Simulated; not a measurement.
**Ti6Al2C3: single-point calculation (part 3 of 3)**

The same run, continued: Ti6Al2C3 (slab, 11 atoms in the cell); DFT, PBEsol, plane waves, PAW, Ueff = -5 eV on Ti d, no spin polarisation; cutoff 420 eV, 7×7×1 k-mesh, Gaussian smearing of 0.1 eV. The structure derives from a Materials Project entry. Some settings of this run were made unusual or wrong on purpose.

Geometry of the input (Å; fractional positions):
```
4.1408  0.0000  0.0000
0.0000  4.1408  0.0000
0.0000  0.0000  25.2113
Ti 0.5000  0.0000  0.3372
Ti 0.0000  0.5000  0.3372
C  0.5000  0.5000  0.3372
Ti 0.5000  0.5000  0.4193
Al 0.0000  0.0000  0.4193
Ti 0.5000  0.0000  0.5026
Ti 0.0000  0.5000  0.5026
C  0.5000  0.5000  0.5003
Ti 0.5000  0.5000  0.5842
Al 0.0000  0.0000  0.5843
C  0.5000  0.5000  0.6557
```

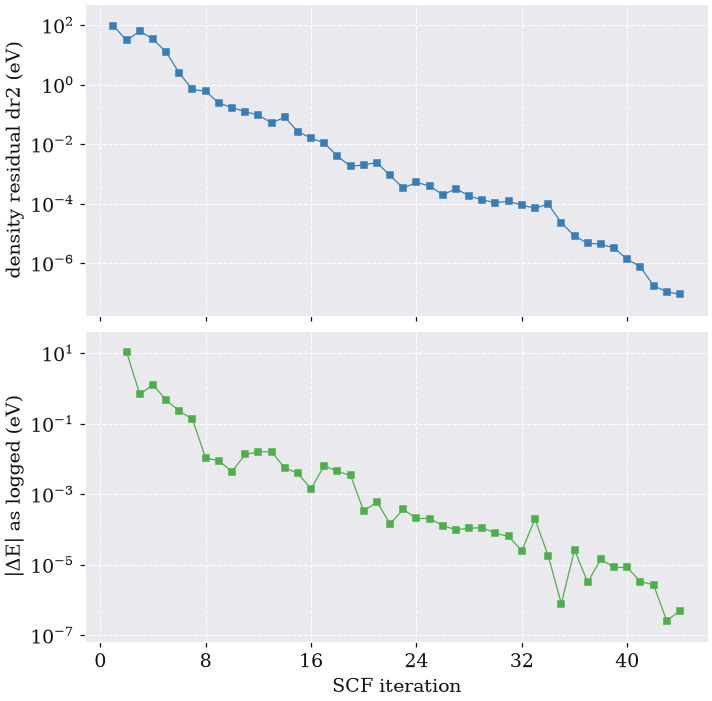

Figure 1. Convergence of the self-consistent field: density residual dr2 and size of the energy change against the SCF iteration. The residual comes down, with one marked jump up, by a factor of about 2, at step 3.

```
SCF converged after 44 iterations
Free energy (F): -16659.998927 eV
Harris-Foulkes:  -16659.998924 eV  (|F-HF|=2.21e-6)
Internal energy: -16659.898576 eV  (E = F + TS)
E sigma→0 (E₀):  -16659.948751 eV
Entropy (-TS):   -0.100350 eV (-9.123 meV/atom)
Fermi energy:    0.760038 eV
Dipole field:    D = -0.086014 V/Å  (p = -0.205484 e·Å, saw-weighted, corrected)
Work function:   Φ+ = 6.0971 eV   Φ− = 3.9286 eV
Levels:          The Fermi level and band energies are counted from a zero that moves with the ramp; work functions are not
--- Per-component energies (eV) ---
  E_band       = -1876.396483
  E_kinetic    = 1940.326793
  E_local      = -83334.942102  (includes V_loc(G=0)·N_el)
  E_nonlocal   = 164.618393
  E_hartree    = 40695.855446
  E_xc         = -797.151367
  E_vxc        = -958.830929  (∫ρ·V_xc dr)
  E_hubbard    = -31.661945  (on-site DFT+U / exact-exchange correction)
  E_vhub       = -17.486677  (the Hubbard potential's part of the band-sum identity)
  E_paw        = -7332.529151  (= ΣΔE_a)
  E_vpaw       = -1054.267296  (= ΣTr[D̂ρ^β])
  E_aug_tail   = 0.000662  (compensation charges beyond the density's cutoff)
  E_efield     = 0.008837  (sawtooth field / dipole correction)
  E_vefield    = -7.573198  (∫n·V_field dr)
  E_ewald      = 32034.637972
  E_core_change = 0.937885  (= ΣΔE_core)
  E_smearing   = -0.100350  (= −TS)
  E_closure    = -0.000000  (closes the sum)
  Σ components = -16659.998927   (vs F -16659.998927, Δ=0.00e0)
--- Forces (eV/Å), atoms counted from 1 ---
  atom   1  Ti     0.00000000     0.00000000     1.10903902
  atom   2  Ti    -0.00000000     0.00000000     1.10903902
  atom   3  C     -0.00000000     0.00000000    -1.48803806
  atom   4  Ti     0.00000000     0.00000000     0.08851301
  atom   5  Al     0.00000000     0.00000000    -0.34891947
  atom   6  Ti    -0.00000000     0.00000000    -0.04088730
  atom   7  Ti     0.00000000     0.00000000    -0.04088730
  atom   8  C      0.00000000     0.00000000     0.14239778
  atom   9  Ti    -0.00000000     0.00000000    -0.41519701
  atom  10  Al     0.00000000     0.00000000    -0.08636447
  atom  11  C      0.00000000     0.00000000    -0.02872281
  max |Σ_I F_I| component: 2.76e-5 eV/Å
--- Band table (eV; the first three rows and the last of 10) ---
  k-point 0: bands = ["-54.9016", "-54.8191", "-54.8078", "-54.5450", "-54.4622", "-53.8838", "-31.4842", "-31.4478", "-31.4478", "-31.2968", "-31.2616", "-31.2553", "-31.2553", "-31.1043", "-31.1043", "-31.0636", "-31.0636", "-30.9641", "-30.8909", "-30.7863", "-30.7863", "-30.4443", "-30.3307", "-30.3307", "-10.4816", "-9.8761", "-7.2667", "-5.5382", "-4.3822", "-2.2930", "-1.8159", "-1.4304", "-1.4304", "-1.0931", "-0.8222", "-0.8061", "-0.6918", "-0.6918", "-0.6637", "-0.5606", "-0.5606", "-0.3595", "0.2916", "0.5719", "0.5719", "0.6787", "0.6787", "0.8433", "0.9167", "1.6620", "2.1673", "2.2981", "2.3572", "2.3572", "2.4076", "2.4076"]
  k-point 1: bands = ["-54.8967", "-54.8195", "-54.8112", "-54.5406", "-54.4660", "-53.8840", "-31.4905", "-31.4347", "-31.4346", "-31.3097", "-31.2648", "-31.2505", "-31.2404", "-31.1025", "-31.0955", "-31.0785", "-31.0694", "-30.9590", "-30.8940", "-30.8054", "-30.8034", "-30.4403", "-30.3315", "-30.3306", "-10.3400", "-9.7280", "-7.2281", "-5.4014", "-4.2821", "-2.4377", "-2.0262", "-1.5884", "-1.5470", "-1.3671", "-1.0266", "-0.9796", "-0.8626", "-0.6794", "-0.6450", "-0.4852", "-0.4401", "-0.1503", "0.0478", "0.2934", "0.6366", "0.7006", "0.7167", "0.8320", "1.0086", "1.5261", "2.0759", "2.2109", "2.2578", "2.4147", "2.5530", "2.5627"]
  k-point 2: bands = ["-54.8834", "-54.8265", "-54.8152", "-54.5285", "-54.4770", "-53.8843", "-31.4971", "-31.4135", "-31.4003", "-31.3259", "-31.2635", "-31.2392", "-31.2171", "-31.1324", "-31.1323", "-31.0561", "-31.0453", "-30.9496", "-30.9033", "-30.8520", "-30.8506", "-30.4324", "-30.3328", "-30.3303", "-9.9853", "-9.3521", "-7.1371", "-5.0574", "-4.0414", "-2.8962", "-2.7232", "-2.0992", "-1.8529", "-1.5478", "-1.3380", "-1.2809", "-1.1652", "-0.7138", "-0.6856", "-0.5083", "-0.2599", "-0.2584", "0.1099", "0.2959", "0.5913", "0.7715", "0.8561", "0.9194", "1.2124", "1.3747", "1.8019", "2.0201", "2.1282", "2.3730", "2.4431", "2.7142"]
  k-point 9: bands = ["-54.8560", "-54.8506", "-54.8285", "-54.5092", "-54.5052", "-53.8861", "-31.6498", "-31.4165", "-31.3997", "-31.3968", "-31.3683", "-31.2110", "-31.2083", "-31.1331", "-31.0975", "-31.0585", "-31.0332", "-30.9222", "-30.9194", "-30.7618", "-30.7368", "-30.4285", "-30.3333", "-30.3327", "-8.7759", "-8.0283", "-6.8893", "-4.3069", "-4.0014", "-3.9761", "-3.6800", "-3.6436", "-3.4449", "-3.3085", "-2.4285", "-1.1501", "-1.0491", "-0.6721", "-0.5046", "-0.4939", "0.2766", "0.3818", "0.7165", "0.8429", "0.8928", "0.9618", "1.0887", "1.2843", "1.3305", "1.3733", "1.4657", "1.4674", "1.6929", "2.1997", "2.5581", "2.6285"]
Occupation matrices written to [file]
```

What the run reported:

- outcome: converged
- electrons treated: 90
- free energy: −16659.9989 eV
- Fermi energy: 0.760 eV
- gap on the k-point mesh: none (metallic)
- largest force (length of the vector): 1.488 eV/Å
- wall time: 74 s
- peak memory: 0.74 GiB

What went wrong:

The input was spoiled on purpose: an enormous or negative U (`hamiltonian.hubbard`). Such a U lies far outside the physical range. The run converged all the same; its numbers are those of the faulty input and shouldn't be used.
